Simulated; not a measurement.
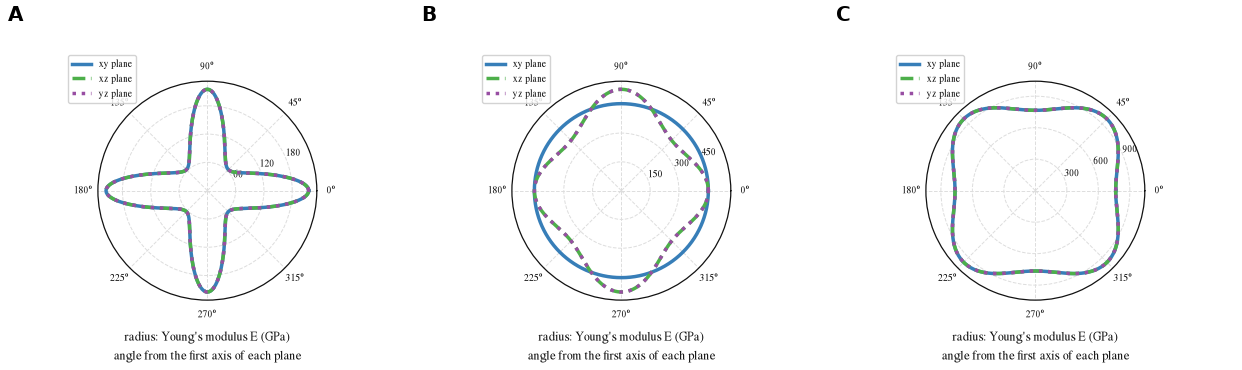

Each panel shows the Young's modulus as a function of direction in the xy, xz and yz planes for one of these solids: BN, F-43m (No. 216), 5.7 Å³/atom, ions relaxed; BP, P6_3mc (No. 186), 10.9 Å³/atom, ions relaxed; SnS, Fm-3m (No. 225), 21.5 Å³/atom, ions relaxed.

Method: elastic stress-strain coefficients at zero temperature from small strains of the given cell, Voigt order xx yy zz yz xz xy, Cartesian axes of the cell vectors; plane waves with PAW datasets, Γ-centred k mesh. Level: LDA, no spin polarisation.

Match the panels to the solids.

Answer. A is SnS (E along x, y, z: 215, 215, 215 GPa); B is BP (E along x, y, z: 453, 453, 528 GPa); C is BN (E along x, y, z: 765, 765, 765 GPa).

For BP, limits of the calculation: a crossing between the sampled k points may be missed; gap may have closed between mesh points.

For SnS, limits of the calculation: gap may have closed between mesh points.

Cost: 3 timed runs behind this (LDA elastic-constant; inputs of 2 to 4 atoms) took 12 s to 3.6 min of wall time each, on one thread of various AMD EPYC and Intel Xeon processors. The hosts were shared with other jobs. The program was a development build.
